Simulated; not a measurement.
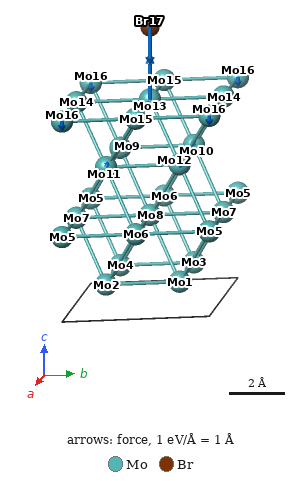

Starting geometry of a slab of composition Mo₁₆Br (cut from the Im-3m phase) with the computed forces as blue arrows. The picture is a ball-and-stick view of the cell of the calculation, outlined in the plane, without the vacuum (origin shifted), seen slightly off an axis.

Case: Br put at a top Mo site. The slab is the (1 1 0) face of Mo with Br on it. 8 atoms are held fixed.

All numbers below come from an electronic-structure code, DFT PBE+D3(BJ), scalar-relativistic, plane waves, PAW. (plane-wave cutoff 420 eV; k-point mesh 6 × 6 × 1; occupations gaussian; smearing width 0.1 eV; no spin polarisation; dipole correction; atoms relaxed in a fixed cell; force threshold 0.03 eV/Å; at most 70 steps)

> Is this structure relaxed? If not, where do the atoms go?

It isn't relaxed: the largest force vector, on Mo13, is 1.66 eV/Å. The atoms end up moving mostly along the starting forces (cosine between the two patterns 0.94). Br17 moves most: 0.16 Å along the normal (−c). Largest moves by element: Br 0.16 Å, Mo 0.10 Å. The cell doesn't change. Among the contacts that change: Mo13–Br17 2.740 → 2.481 Å, Mo12–Mo13 2.654 → 2.742 Å, Mo12–Mo16 2.654 → 2.625 Å, Mo10–Mo16 3.081 → 3.060 Å. Among the angles between lasting bonds that change: Mo13–Mo14–Mo13 180.0° → 175.7°, Mo10–Mo14–Mo13 109.9° → 112.4°. The energy falls by 0.243 eV per cell of the calculation in 4 geometry steps. Largest force component left free by the constraints: 1.7 eV/Å at the start, 0.018 eV/Å at the end.

Limits of the set-up: the cell has an odd number of electrons but was run without spin polarisation; the periodic images lie only 5.4 Å apart, so the values are limited by the cell's size.

Run time: the PBE+D3(BJ) relaxation behind this (17 atoms in its input) took 6.8 min (wall time) on 2 threads of AMD EPYC 7R43 (Zen 3), with a peak memory of 1.9 GiB. Command: `dft run input.yaml --threads 2 --pin off --max-ram 5120MiB --backend cpu --events-out ev --progress --plain --runs-dir out`. The host was shared, and the program was a development build.
